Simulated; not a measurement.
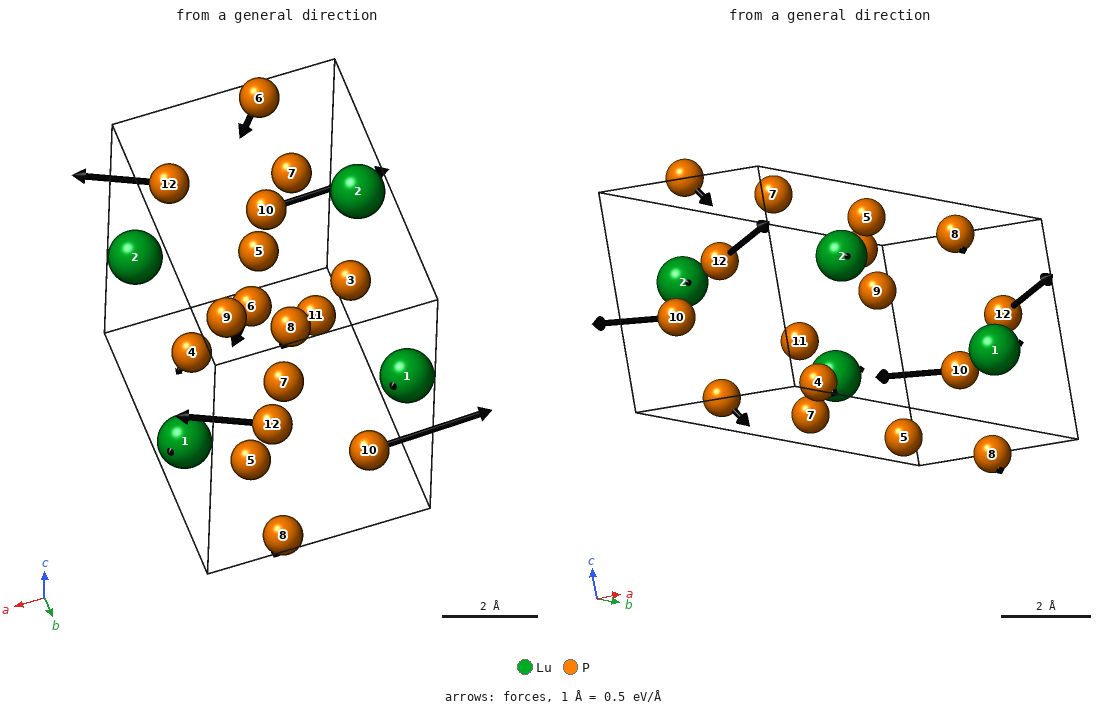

A spheres-only rendering, viewed from two general directions. The wireframe shows the simulation cell. The arrows are the computed forces on the atoms.

System: LuP5. Setup: DFT r2SCAN, scalar-relativistic, plane waves, PAW; E_cut = 500 eV, k-grid 6×4×6, Gaussian smearing of 0.05 eV, no spin polarisation.

Question: Is this an equilibrium geometry?

Answer: No. The atoms still feel forces of up to about 1.2 eV/Å, far above a usual threshold of 0.01 to 0.03 eV/Å.

Question: Where is the maximum force, and how large is it?

Answer: P10, about 1.2 eV/Å.

It goes back to a structure listed in the Materials Project. The cell was then strained or its atoms displaced on purpose. An electronic-structure calculation with the program was run on it.

Run time: the r2SCAN single point behind this (12 atoms in its input) took 33 s of wall time on 4 threads of AMD EPYC 9R45 (Zen 5), with a peak memory of 1.7 GiB. The host was shared, and the program was a development build.
